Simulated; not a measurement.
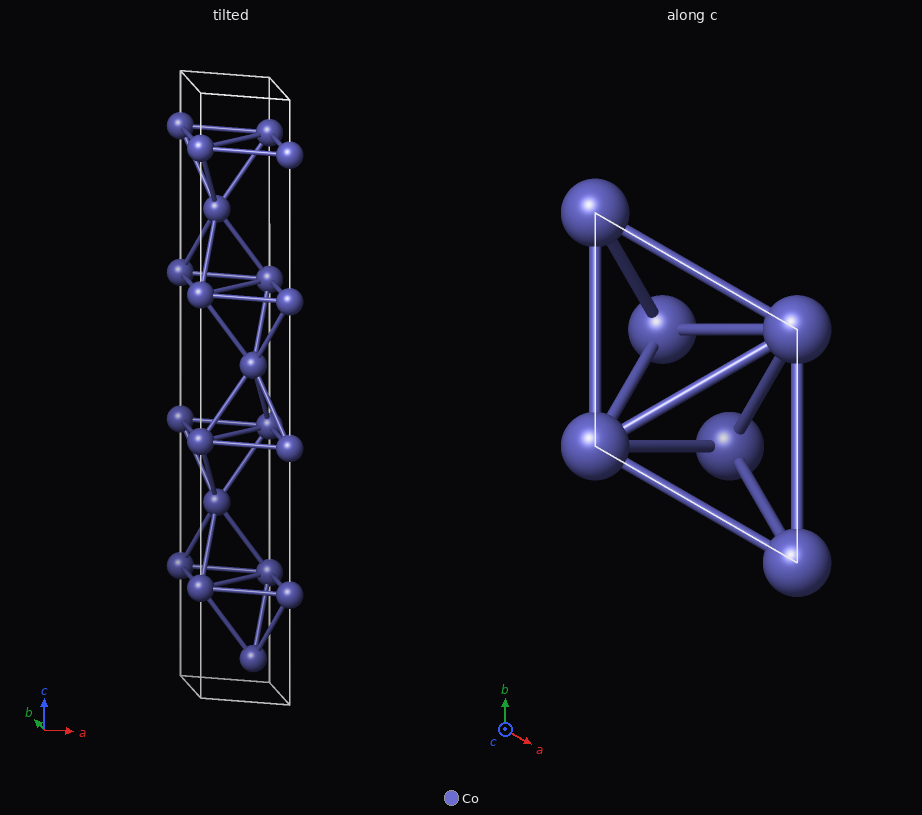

An orthographic ball-and-stick view of the structure, slightly off an axis and along the c axis. One conventional unit cell is framed, with atoms on its boundary repeated. Cell: a = 2.46 Å, b = 2.46 Å, c = 16.43 Å, α = 90.00°, β = 90.00°, γ = 120.00°.

It goes back to a structure listed in the Materials Project. The crystal was then opened or pressed together across a cut. A calculation with the program used it as input.

In words:

The element is cobalt. Space group: P3m1 (No. 156). Lattice: primitive hexagonal. The cell holds eight atoms. The numbers of neighbours within bonding distance are Co 9 to 12 (mean 11.2). The contacts within bonding distance build Co layers parallel to (001).

Setup: unnamed code, DFT PBEsol, scalar-relativistic, plane waves, PAW; plane waves up to 420 eV, k-points about 0.13 Å⁻¹ apart, Gaussian smearing of 0.15 eV, collinear spins.

Which atoms carry magnetic moments in this run, and how do they order?

The state reached is ferromagnetic. Sizes: Co 1.6 to 1.8 μB; net moment 13.0 μB in the run's cell of 8 atoms.

What is the electronic character?

No gap: in this calculation bands cross the Fermi level.

Has the structure come to rest?

No. The largest force is 0.95 eV/Å, on Co. The pressure is -3.6 GPa, so the cell would contract. The stress isn't hydrostatic: its largest component is 7.2 GPa in size.

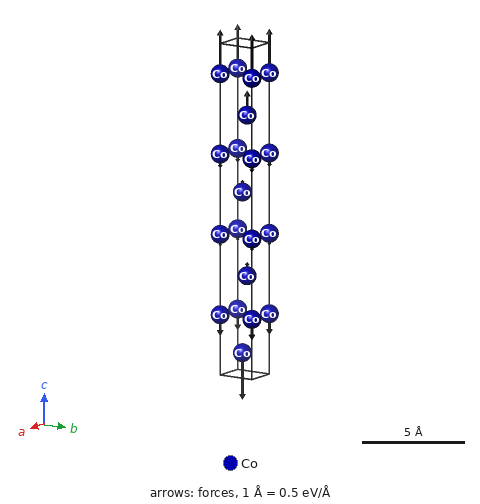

The forces as arrows. The run's cell of 8 atoms is drawn, so axes and origin can differ from the first picture.

The PBEsol single point behind this (8 atoms in its input) took 5.1 min of wall time on 2 threads of Arm Neoverse V1, with a peak memory of 1.8 GiB. The command was `dft run input.yaml --threads 2 --pin off --max-ram 5120MiB --backend cpu --events-out ev --progress --plain --runs-dir out`. The host was shared, and the program was a development build.
